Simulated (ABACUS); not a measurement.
Run report: Sc, geometry relaxation (part 2 of 2)

The same run, continued: Sc (P6₃/mmc, 2 atoms in the cell); Kohn-Sham DFT of a periodic cell, r2SCAN, SG15 ONCV 1.2 PBE, no spin polarisation (ABACUS 3.10.1); cutoff 1238.12 eV, 6×6×3 k-mesh, fermi-dirac of 0.05 eV. The structure derives from an entry of the Crystallography Open Database.

Geometry of the input (Å; fractional positions):
```
3.3090  0.0000  0.0000
-1.6545  2.8657  0.0000
0.0000  0.0000  5.2733
Sc 0.6667  0.3333  0.7500
Sc 0.3333  0.6667  0.2500
```

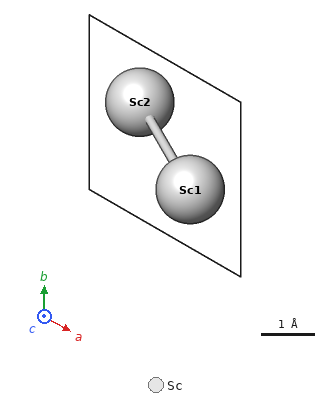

**Figure 1.** The geometry at step 2 of the log (ball-and-stick view of the cell of the calculation, along the c axis; atoms are numbered from 1 in the order of the input).

**What the program printed, continued**
```
----------------------------------------------------------------
         2.8144922717         0.0000000000         0.0000000000
         0.0000000000         2.8144922716         0.0000000000
         0.0000000000        -0.0000000000         3.9751526275
----------------------------------------------------------------
 TOTAL-PRESSURE: 3.201379 KBAR

 Largest gradient in force is 0.000000 eV/A.
 Threshold is 0.005000 eV/A.

 Largest gradient in stress is 3.975153 kbar.
 Threshold is 0.200000 kbar.

 Relaxation is not converged yet!
CARTESIAN COORDINATES ( UNIT =       6.253103746400 Bohr ).
    atom                   x                   y                   z     mag                  vx                  vy                  vz
tauc_Sc1            0.5010980094        0.2893090706        1.1989247094  0.0000        0.0000000000        0.0000000000        0.0000000000
tauc_Sc2           -0.0000000001        0.5786181412        0.3996415698  0.0000        0.0000000000        0.0000000000        0.0000000000

                          Volume (Bohr^3) = 339.980124
                             Volume (A^3) = 50.379796

 Lattice vectors: (Cartesian coordinate: in unit of a_0)
            +1.002196           +0.000000           +0.000000
            -0.501098           +0.867927           +0.000000
            +0.000000           +0.000000           +1.598566
 Reciprocal vectors: (Cartesian coordinate: in unit of 2 pi/a_0)
            +0.997809           +0.576085           -0.000000
            -0.000000           +1.152170           -0.000000
            +0.000000           -0.000000           +0.625561

 -------------------------------------------
 STEP OF RELAXATION : 2
 -------------------------------------------

[... set-up of the moved cell ...]

 PW ALGORITHM --------------- ION=   2  ELEC=   1--------------------------------
 Notice: Threshold on eigenvalues was too large.
 hsover_error=0.220000 > DRHO=0.000011
 Origin diag ethr = 0.010000
 New diag ethr = 0.000000

 Density error is 0.000006178597
                          Error Threshold = 0.000000049310
----------------------------------------------------------
     Energy           Rydberg                 eV
----------------------------------------------------------
 E_KohnSham     -183.8418041322      -2501.2960667985
 E_Harris       -183.8837479463      -2501.8667416653
 E_Fermi        0.6795901834         9.2462987988
----------------------------------------------------------

[... 3 further cycles ...]
 PW ALGORITHM --------------- ION=   2  ELEC=   5--------------------------------

 Density error is 0.000000000455
                          Error Threshold = 0.000000000101
----------------------------------------------------------
     Energy           Rydberg                 eV
----------------------------------------------------------
 E_KohnSham     -183.8418265788      -2501.2963721999
 E_KS(sigma->0) -183.8403112647      -2501.2757552937
 E_Harris       -183.8416495171      -2501.2939631519
 E_band         -26.8480806975       -365.2868778498
 E_one_elec     -73.2918805499       -997.1871926135
 E_Hartree      39.3625460776        535.5549144428
 E_xc           -23.7482364604       -323.1113333132
 E_Ewald        -126.1612250179      -1716.5115269036
 E_entropy(-TS) -0.0030306282        -0.0412338124
 E_descf        0.0000000000         0.0000000000
 E_exx          0.0000000000         0.0000000000
 E_Fermi        0.6794188359         9.2439674966
----------------------------------------------------------

 charge density convergence is achieved
 final etot is -2501.29637219988 eV
 EFERMI = 9.24396749657 eV

 STATE ENERGY(eV) AND OCCUPATIONS    NSPIN == 1
[... levels at 4 further k points ...]

------------------------------------------------------------------------------------------
 TOTAL-FORCE (eV/Angstrom)
------------------------------------------------------------------------------------------
                       Sc1         0.0000000000         0.0000000000         0.0000000000
                       Sc2         0.0000000000         0.0000000000         0.0000000000
------------------------------------------------------------------------------------------

----------------------------------------------------------------
 TOTAL-STRESS (KBAR)
----------------------------------------------------------------
        -1.1120289783        -0.0000000000        -0.0000000000
         0.0000000000        -1.1120289783        -0.0000000000
         0.0000000000         0.0000000000        -0.5857200473
----------------------------------------------------------------
 TOTAL-PRESSURE: -0.936593 KBAR

 Largest gradient in force is 0.000000 eV/A.
 Threshold is 0.005000 eV/A.

 Largest gradient in stress is 1.112029 kbar.
 Threshold is 0.200000 kbar.

 Relaxation is not converged yet!
CARTESIAN COORDINATES ( UNIT =       6.253103746400 Bohr ).
    atom                   x                   y                   z     mag                  vx                  vy                  vz
tauc_Sc1            0.5008428318        0.2891617438        1.1980631738  0.0000        0.0000000000        0.0000000000        0.0000000000
tauc_Sc2           -0.0000000001        0.5783234875        0.3993543913  0.0000        0.0000000000        0.0000000000        0.0000000000

                          Volume (Bohr^3) = 339.389894
                             Volume (A^3) = 50.292333

 Lattice vectors: (Cartesian coordinate: in unit of a_0)
            +1.001686           +0.000000           +0.000000
            -0.500843           +0.867485           +0.000000
            +0.000000           +0.000000           +1.597418
 Reciprocal vectors: (Cartesian coordinate: in unit of 2 pi/a_0)
            +0.998317           +0.576379           -0.000000
            -0.000000           +1.152757           -0.000000
            +0.000000           -0.000000           +0.626010

 -------------------------------------------
 STEP OF RELAXATION : 3
 -------------------------------------------

[... set-up of the moved cell ...]

 PW ALGORITHM --------------- ION=   3  ELEC=   1--------------------------------
 Notice: Threshold on eigenvalues was too large.
 hsover_error=0.220000 > DRHO=0.000006
 Origin diag ethr = 0.010000
 New diag ethr = 0.000000

 Density error is 0.000007299399
                          Error Threshold = 0.000000028452
----------------------------------------------------------
     Energy           Rydberg                 eV
----------------------------------------------------------
 E_KohnSham     -183.8418256234      -2501.2963592004
 E_Harris       -183.8108847989      -2500.8753876872
 E_Fermi        0.6806168154         9.2602668440
----------------------------------------------------------

[... 2 further cycles ...]
 PW ALGORITHM --------------- ION=   3  ELEC=   4--------------------------------

 Density error is 0.000000000613
                          Error Threshold = 0.000000000049
----------------------------------------------------------
     Energy           Rydberg                 eV
----------------------------------------------------------
 E_KohnSham     -183.8418284117      -2501.2963971378
 E_KS(sigma->0) -183.8403131027      -2501.2757803014
 E_Harris       -183.8417236771      -2501.2949721497
 E_band         -26.8098258794       -364.7663943473
 E_one_elec     -73.1829756089       -995.7054648760
 E_Hartree      39.3287511147        535.0951103835
 E_xc           -23.7504351713       -323.1412483092
 E_Ewald        -126.2341381283      -1717.5035606634
 E_entropy(-TS) -0.0030306180        -0.0412336729
 E_descf        0.0000000000         0.0000000000
 E_exx          0.0000000000         0.0000000000
 E_Fermi        0.6808809158         9.2638601139
----------------------------------------------------------

 charge density convergence is achieved
 final etot is -2501.29639713784 eV
 EFERMI = 9.26386011395 eV

 STATE ENERGY(eV) AND OCCUPATIONS    NSPIN == 1
[... levels at 4 further k points ...]

------------------------------------------------------------------------------------------
 TOTAL-FORCE (eV/Angstrom)
------------------------------------------------------------------------------------------
                       Sc1         0.0000000000         0.0000000000         0.0000000000
                       Sc2         0.0000000000         0.0000000000         0.0000000000
------------------------------------------------------------------------------------------

----------------------------------------------------------------
 TOTAL-STRESS (KBAR)
----------------------------------------------------------------
        -0.2366422124        -0.0000000000        -0.0000000000
         0.0000000000        -0.2366422124        -0.0000000000
         0.0000000000         0.0000000000         0.4742576529
----------------------------------------------------------------
 TOTAL-PRESSURE: 0.000324 KBAR

 Largest gradient in force is 0.000000 eV/A.
 Threshold is 0.005000 eV/A.

 Largest gradient in stress is 0.474258 kbar.
 Threshold is 0.200000 kbar.

 Relaxation is not converged yet!
CARTESIAN COORDINATES ( UNIT =       6.253103746400 Bohr ).
    atom                   x                   y                   z     mag                  vx                  vy                  vz
tauc_Sc1            0.5007470017        0.2891064162        1.1984642001  0.0000        0.0000000000        0.0000000000        0.0000000000
tauc_Sc2           -0.0000000001        0.5782128325        0.3994880667  0.0000        0.0000000000        0.0000000000        0.0000000000

                          Volume (Bohr^3) = 339.373590
                             Volume (A^3) = 50.289917

 Lattice vectors: (Cartesian coordinate: in unit of a_0)
            +1.001494           +0.000000           +0.000000
            -0.500747           +0.867319           +0.000000
            +0.000000           +0.000000           +1.597952
 Reciprocal vectors: (Cartesian coordinate: in unit of 2 pi/a_0)
            +0.998508           +0.576489           -0.000000
            -0.000000           +1.152978           -0.000000
            -0.000000           -0.000000           +0.625801

 -------------------------------------------
 STEP OF RELAXATION : 4
 -------------------------------------------

[... set-up of the moved cell ...]

 PW ALGORITHM --------------- ION=   4  ELEC=   1--------------------------------
 Notice: Threshold on eigenvalues was too large.
 hsover_error=0.220000 > DRHO=0.000000
 Origin diag ethr = 0.010000
 New diag ethr = 0.000000

 Density error is 0.000000281269
                          Error Threshold = 0.000000000993
----------------------------------------------------------
     Energy           Rydberg                 eV
----------------------------------------------------------
 E_KohnSham     -183.8418286534      -2501.2964004259
 E_Harris       -183.8468428512      -2501.3646220873
 E_Fermi        0.6809945712         9.2654064754
----------------------------------------------------------

 PW ALGORITHM --------------- ION=   4  ELEC=   2--------------------------------

 Density error is 0.000000012909
                          Error Threshold = 0.000000001278
----------------------------------------------------------
     Energy           Rydberg                 eV
----------------------------------------------------------
 E_KohnSham     -183.8418287892      -2501.2964022735
 E_Harris       -183.8408234406      -2501.2827238037
 E_Fermi        0.6809340376         9.2645828735
----------------------------------------------------------

 PW ALGORITHM --------------- ION=   4  ELEC=   3--------------------------------

 Density error is 0.000000001619
                          Error Threshold = 0.000000000059
----------------------------------------------------------
     Energy           Rydberg                 eV
----------------------------------------------------------
 E_KohnSham     -183.8418288056      -2501.2964024970
 E_KS(sigma->0) -183.8403174480      -2501.2758394209
 E_Harris       -183.8418319024      -2501.2964446312
 E_band         -26.8086977478       -364.7510453304
 E_one_elec     -73.1789836978       -995.6511521391
 E_Hartree      39.3272434663        535.0745977744
 E_xc           -23.7504573681       -323.1415503117
 E_Ewald        -126.2366084907      -1717.5371716684
 E_entropy(-TS) -0.0030227153        -0.0411261522
 E_descf        0.0000000000         0.0000000000
 E_exx          0.0000000000         0.0000000000
 E_Fermi        0.6809425580         9.2646987988
----------------------------------------------------------

 charge density convergence is achieved
 final etot is -2501.29640249704 eV
 EFERMI = 9.26469879885 eV

 STATE ENERGY(eV) AND OCCUPATIONS    NSPIN == 1
 1/4 kpoint (Cartesian) = 0.00000 0.00000 0.00000 (4963 pws)
       1     -42.701400       0.018519
       2     -42.642088       0.018519
       3     -20.344054       0.018519
       4     -20.007428       0.018519
       5     -20.007428       0.018519
       6     -19.952017       0.018519
       7     -19.952017       0.018519
       8     -19.949479       0.018519
       9       3.714756       0.018519
      10       7.539808       0.018519
      11       9.441074       0.000529
      12      11.150429       0.000000
      13      11.150429       0.000000
      14      11.277727       0.000000
      15      11.594692       0.000000

 2/4 kpoint (Cartesian) = -0.16642 0.09608 0.00000 (4947 pws)
       1     -42.689768       0.111111
       2     -42.637512       0.111111
       3     -20.310877       0.111111
       4     -20.073869       0.111111
       5     -20.028836       0.111111
       6     -20.020089       0.111111
       7     -19.963653       0.111111
       8     -19.961686       0.111111
       9       4.334358       0.111111
      10       8.040999       0.111111
      11       9.151112       0.100723
      12      10.381288       0.000000
      13      11.200482       0.000000
      14      11.547354       0.000000
      15      11.597469       0.000000

 3/4 kpoint (Cartesian) = -0.33284 0.19216 0.00000 (4940 pws)
       1     -42.664405       0.111111
       2     -42.630368       0.111111
       3     -20.230858       0.111111
       4     -20.209269       0.111111
       5     -20.149313       0.111111
       6     -20.069094       0.111111
       7     -20.005537       0.111111
       8     -19.983251       0.111111
       9       5.956857       0.111111
      10       8.713164       0.111109
      11       8.748833       0.111107
      12       9.381981       0.009713
      13      10.897782       0.000000
      14      10.947725       0.000000
      15      11.159380       0.000000

 4/4 kpoint (Cartesian) = 0.49925 0.86473 0.00000 (4922 pws)
       1     -42.648902       0.055556
       2     -42.629572       0.055556
       3     -20.277651       0.055556
       4     -20.211129       0.055556
       5     -20.172077       0.055556
       6     -20.088427       0.055556
       7     -20.045178       0.055556
       8     -19.994667       0.055556
       9       7.553634       0.055556
      10       8.157361       0.055556
      11       8.605251       0.055555
      12       8.902812       0.055516
      13      10.601773       0.000000
      14      10.952982       0.000000
      15      11.259192       0.000000

------------------------------------------------------------------------------------------
 TOTAL-FORCE (eV/Angstrom)
------------------------------------------------------------------------------------------
                       Sc1         0.0000000000         0.0000000000         0.0000000000
                       Sc2         0.0000000000         0.0000000000         0.0000000000
------------------------------------------------------------------------------------------

----------------------------------------------------------------
 TOTAL-STRESS (KBAR)
----------------------------------------------------------------
        -0.0880799586        -0.0000000000        -0.0000000000
         0.0000000000        -0.0880799586         0.0000000000
         0.0000000000        -0.0000000000         0.1598909853
----------------------------------------------------------------
 TOTAL-PRESSURE: -0.005423 KBAR

 Largest gradient in force is 0.000000 eV/A.
 Threshold is 0.005000 eV/A.

 Largest gradient in stress is 0.159891 kbar.
 Threshold is 0.200000 kbar.

 Relaxation is converged!

 --------------------------------------------
 !FINAL_ETOT_IS -2501.2964024970369792 eV
 --------------------------------------------
```

**Trajectory as extended XYZ (Å, eV, eV/Å), 4 frames, from step=0 to step=3**
```
2
Lattice="3.3090 0.0000 0.0000 -1.6545 2.8657 0.0000 0.0000 0.0000 5.2733" Properties=species:S:1:pos:R:3:forces:R:3 step=0 energy=-2501.29611 pressure_GPa=0.32
Sc    1.6545    0.9552    3.9550    0.0000   0.0000   0.0000
Sc    0.0000    1.9105    1.3183    0.0000   0.0000   0.0000
2
Lattice="3.3163 0.0000 0.0000 -1.6581 2.8720 0.0000 0.0000 0.0000 5.2897" Properties=species:S:1:pos:R:3:forces:R:3 step=1 energy=-2501.29637 pressure_GPa=-0.09
Sc    1.6581    0.9573    3.9672    0.0000   0.0000   0.0000
Sc    0.0000    1.9146    1.3224    0.0000   0.0000   0.0000
2
Lattice="3.3146 0.0000 0.0000 -1.6573 2.8705 0.0000 0.0000 0.0000 5.2859" Properties=species:S:1:pos:R:3:forces:R:3 step=2 energy=-2501.29640 pressure_GPa=0.00
Sc    1.6573    0.9568    3.9644    0.0000   0.0000   0.0000
Sc    0.0000    1.9137    1.3215    0.0000   0.0000   0.0000
2
Lattice="3.3139 0.0000 0.0000 -1.6570 2.8700 0.0000 0.0000 0.0000 5.2876" Properties=species:S:1:pos:R:3:forces:R:3 step=3 energy=-2501.29640 pressure_GPa=-0.00
Sc    1.6570    0.9567    3.9657    0.0000   0.0000   0.0000
Sc    0.0000    1.9133    1.3219    0.0000   0.0000   0.0000
```

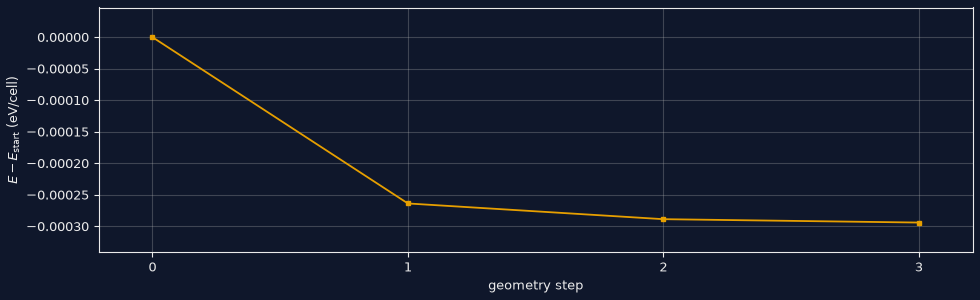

**Figure 2.** Progress of the relaxation, step by step (steps are counted from 0). The energy falls by 0.3 meV per cell of the calculation in 3 geometry steps. All forces vanish by symmetry, so only the cell relaxes. Pressure: 0.32 GPa at the start and 0.00 GPa at the end. The atoms keep their places relative to the cell (all moves are under 0.005 Å). Cell: a = b 3.309 → 3.314 Å (+0.1 %), c 5.273 → 5.288 Å (+0.3 %). Volume +0.6 %. Among the contacts that change: Sc1–Sc2 3.256 → 3.264 Å, Sc1–Sc1 3.309 → 3.314 Å. The space group stays P6_3/mmc (No. 194). (Atoms are counted from 1 in the order of the input.)

**Summary**

- outcome: converged
- space group (tolerance 0.01 Å): P6₃/mmc (194)
- electrons treated: 22
- free energy: −2501.2964 eV
- Fermi energy: 9.265 eV
- gap on the k-point mesh: none (metallic)
- pressure: 0.00 GPa
- final volume: 50.29 Å³
- largest force (length of the vector) at the end: under 0.001 eV/Å
- final cell: a = 3.314 Å, b = 3.314 Å, c = 5.288 Å, α = 90.00°, β = 90.00°, γ = 120.00°
- hardware: 4 threads of Intel Xeon (Granite Rapids), 16 GiB of memory available, shared host
